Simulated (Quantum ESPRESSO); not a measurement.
**Run report: NbB$_{2}$, single-point calculation**

NbB$_{2}$ (3 atoms in the cell), computed with Kohn-Sham DFT of a periodic cell, PBEsol, GBRV 1.5 PBEsol, no spin polarisation (Quantum ESPRESSO 7.5).

The structure derives from an entry of the Crystallography Open Database.

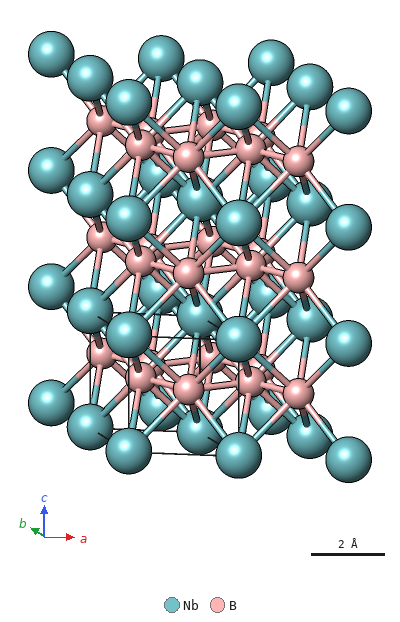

The structure as given in the input (ball-and-stick view of the cell of the calculation, repeated 2 × 2 × 3, seen slightly off an axis). An atom can appear more than once, as a periodic image. Near neighbours in the periodic cell (some may lie outside the picture): Nb has 12 B at 2.39 to 2.48 Å; B has 3 B at 1.73 to 1.82 Å and 6 Nb at 2.39 to 2.48 Å.

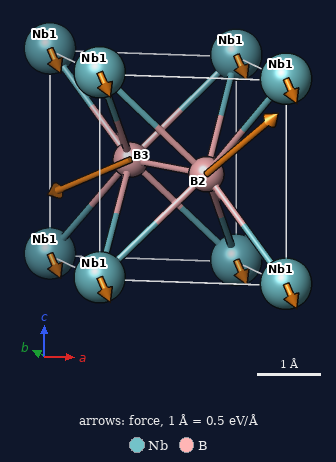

Forces on the atoms as orange arrows (ball-and-stick view of the cell of the calculation, seen slightly off an axis; atoms are numbered from 1 in the order of the input). The largest act on B2, B3 (0.93 eV/Å). The geometry is not a stationary point of this energy.

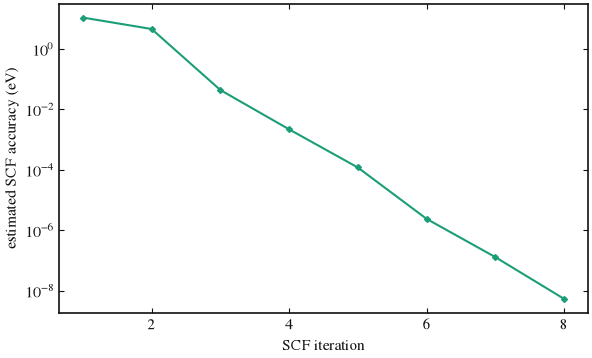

Convergence of the self-consistent field: estimated SCF accuracy against the iteration. The field takes 8 iterations in all.

The input and output of the run follow.

**The input**
```
&CONTROL
  calculation = 'scf'
  prefix = 'pwscf'
  outdir = './tmp'
  pseudo_dir = './pseudo'
  tprnfor = .true.
  tstress = .true.
  disk_io = 'nowf'
/
&SYSTEM
  ibrav = 0
  nat = 3
  ntyp = 2
  ecutwfc = 45
  ecutrho = 360
  nbnd = 16
  occupations = 'smearing'
  smearing = 'fd'
  degauss = 0.00367493
/
&ELECTRONS
  conv_thr = 6d-10
  electron_maxstep = 120
  mixing_beta = 0.5
/
ATOMIC_SPECIES
Nb    92.9064 nb_pbesol_v1.uspp.F.UPF
B     10.8100 b_pbesol_v1.4.uspp.F.UPF
CELL_PARAMETERS angstrom
   3.0860000000    0.0000000000    0.0000000000
  -1.5430000000    2.6725543961    0.0000000000
   0.0000000000    0.0000000000    3.3060000000
ATOMIC_POSITIONS crystal
Nb    -0.0018930000   -0.0058310000    0.0104350000
B      0.6603580000    0.3300920000    0.4948110000
B      0.3403960000    0.6555260000    0.5180550000
K_POINTS automatic
10 10 8 0 0 0
```

Launch command:
```bash
OMP_NUM_THREADS=1 mpirun -n 2 pw.x -nk 2 -in pw.in > pw.out
```

**Log**
```
This program is part of the open-source Quantum ESPRESSO suite
     for quantum simulation of materials; please cite
         "P. Giannozzi et al., J. Phys.:Condens. Matter 21 395502 (2009);
         "P. Giannozzi et al., J. Phys.:Condens. Matter 29 465901 (2017);
         "P. Giannozzi et al., J. Chem. Phys. 152 154105 (2020);
          URL
     in publications or presentations arising from this work. More details at

     K-points division:     npool     =       2
     Subspace diagonalization in iterative solution of the eigenvalue problem:
     a serial algorithm will be used

     G-vector sticks info
     --------------------
     sticks:   dense  smooth     PW     G-vecs:    dense   smooth      PW
     Sum         847     421    127                21199     7539    1317

     Using Slab Decomposition

     bravais-lattice index     =            0
     lattice parameter (alat)  =       5.8317  a.u.
     unit-cell volume          =     184.0017 (a.u.)^3
     number of atoms/cell      =            3
     number of atomic types    =            2
     number of electrons       =        19.00
     number of Kohn-Sham states=           16
     kinetic-energy cutoff     =      45.0000  Ry
     charge density cutoff     =     360.0000  Ry
     scf convergence threshold =      6.0E-10
     mixing beta               =       0.5000
     number of iterations used =            8  plain     mixing
     Exchange-correlation= SLA  PW   PSX  PSC
                           (   1   4  10   8   0   0   0)

     celldm(1)=   5.831695  celldm(2)=   0.000000  celldm(3)=   0.000000
     celldm(4)=   0.000000  celldm(5)=   0.000000  celldm(6)=   0.000000

     crystal axes: (cart. coord. in units of alat)
               a(1) = (   1.000000   0.000000   0.000000 )
               a(2) = (  -0.500000   0.866025   0.000000 )
               a(3) = (   0.000000   0.000000   1.071290 )

     reciprocal axes: (cart. coord. in units 2 pi/alat)
               b(1) = (  1.000000  0.577350 -0.000000 )
               b(2) = (  0.000000  1.154701  0.000000 )
               b(3) = (  0.000000 -0.000000  0.933454 )

     PseudoPot. # 1 for Nb read from file:
     nb_pbesol_v1.uspp.F.UPF
     Pseudo is Ultrasoft + core correction, Zval = 13.0
     Generated by new atomic code, or converted to UPF format
     Using radial grid of  887 points,  6 beta functions with:
                l(1) =   0
                l(2) =   0
                l(3) =   1
                l(4) =   1
                l(5) =   2
                l(6) =   2
     Q(r) pseudized with  6 coefficients,  rinner =    1.000   1.000   1.000
                                                       1.000   1.000

     PseudoPot. # 2 for B  read from file:
     b_pbesol_v1.4.uspp.F.UPF
     Pseudo is Ultrasoft + core correction, Zval =  3.0
     Generated by new atomic code, or converted to UPF format
     Using radial grid of  781 points,  4 beta functions with:
                l(1) =   0
                l(2) =   0
                l(3) =   1
                l(4) =   1
     Q(r) pseudized with  8 coefficients,  rinner =    1.100   1.100   1.100

     atomic species   valence    mass     pseudopotential
     Nb               13.00    92.90640     Nb( 1.00)
     B                 3.00    10.81000     B ( 1.00)

     No symmetry found

   Cartesian axes

     site n.     atom                  positions (alat units)
         1        Nb     tau(   1) = (   0.0010225  -0.0050498   0.0111789  )
         2        B      tau(   2) = (   0.4953120   0.2858681   0.5300859  )
         3        B      tau(   3) = (   0.0126330   0.5677022   0.5549870  )

     number of k points=   404  Fermi-Dirac smearing, width (Ry)=  0.0037

     Number of k-points >= 100: set verbosity='high' to print them.

     Dense  grid:    21199 G-vectors     FFT dimensions: (  36,  36,  40)

     Smooth grid:     7539 G-vectors     FFT dimensions: (  25,  25,  27)

     Initial potential from superposition of free atoms

     starting charge      18.9970, renormalised to      19.0000
     Starting wfcs are   21 randomized atomic wfcs

     Self-consistent Calculation

     iteration #  1     ecut=    45.00 Ry     beta= 0.50
     Davidson diagonalization with overlap
     ethr =  1.00E-02,  avg # of iterations =  2.8

     total energy              =    -130.49952014 Ry
     estimated scf accuracy    <       0.84276063 Ry

     iteration #  2     ecut=    45.00 Ry     beta= 0.50
     Davidson diagonalization with overlap
     ethr =  4.44E-03,  avg # of iterations =  2.3

     total energy              =    -130.74055976 Ry
     estimated scf accuracy    <       0.34074514 Ry

     iteration #  3     ecut=    45.00 Ry     beta= 0.50
     Davidson diagonalization with overlap
     ethr =  1.79E-03,  avg # of iterations =  1.3

     total energy              =    -130.81164197 Ry
     estimated scf accuracy    <       0.00322461 Ry

     iteration #  4     ecut=    45.00 Ry     beta= 0.50
     Davidson diagonalization with overlap
     ethr =  1.70E-05,  avg # of iterations =  5.4

     total energy              =    -130.81273562 Ry
     estimated scf accuracy    <       0.00016170 Ry

     iteration #  5     ecut=    45.00 Ry     beta= 0.50
     Davidson diagonalization with overlap
     ethr =  8.51E-07,  avg # of iterations =  2.9

     total energy              =    -130.81276437 Ry
     estimated scf accuracy    <       0.00000852 Ry

     iteration #  6     ecut=    45.00 Ry     beta= 0.50
     Davidson diagonalization with overlap
     ethr =  4.49E-08,  avg # of iterations =  2.2

     total energy              =    -130.81276558 Ry
     estimated scf accuracy    <       0.00000018 Ry

     iteration #  7     ecut=    45.00 Ry     beta= 0.50
     Davidson diagonalization with overlap
     ethr =  9.67E-10,  avg # of iterations =  3.7

     total energy              =    -130.81276568 Ry
     estimated scf accuracy    <          9.4E-09 Ry

     iteration #  8     ecut=    45.00 Ry     beta= 0.50
     Davidson diagonalization with overlap
     ethr =  4.97E-11,  avg # of iterations =  2.2

     End of self-consistent calculation

     Number of k-points >= 100: set verbosity='high' to print the bands.

     the Fermi energy is    18.7593 ev

!    total energy              =    -130.81276568 Ry
     estimated scf accuracy    <          4.0E-10 Ry
     smearing contrib. (-TS)   =      -0.00062547 Ry
     internal energy E=F+TS    =    -130.81214021 Ry

     The total energy is F=E-TS. E is the sum of the following terms:
     one-electron contribution =      -7.40161824 Ry
     hartree contribution      =      15.64824171 Ry
     xc contribution           =     -24.46388237 Ry
     ewald contribution        =    -114.59488132 Ry

     convergence has been achieved in   8 iterations

     Forces acting on atoms (cartesian axes, Ry/au):

     atom    1 type  1   force =     0.00404051   -0.00153437   -0.00786773
     atom    2 type  2   force =     0.02659929   -0.01168805    0.02171321
     atom    3 type  2   force =    -0.03063980    0.01322243   -0.01384548

     Total force =     0.051976     Total SCF correction =     0.000007

     Computing stress (Cartesian axis) and pressure

          total   stress  (Ry/bohr**3)                   (kbar)     P=        7.24
   0.00011893  -0.00001896   0.00000649           17.50       -2.79        0.95
  -0.00001896   0.00009480  -0.00000193           -2.79       13.94       -0.28
   0.00000649  -0.00000193  -0.00006599            0.95       -0.28       -9.71

=------------------------------------------------------------------------------=
   JOB DONE.
=------------------------------------------------------------------------------=
```

**Results in brief**

```csv
quantity,value
outcome,converged
space group (tolerance 0.01 Å),P1 (1)
electrons treated,19
free energy,−1779.7983 eV
Fermi energy,18.759 eV
gap on the k-point mesh,none (metallic)
pressure,0.72 GPa
largest force (length of the vector),0.933 eV/Å
hardware,"2 threads of Arm Neoverse V2, 24 GiB of memory available, shared host"
wall time,31 s (CPU time 61 s)
peak memory,0.24 GiB
```
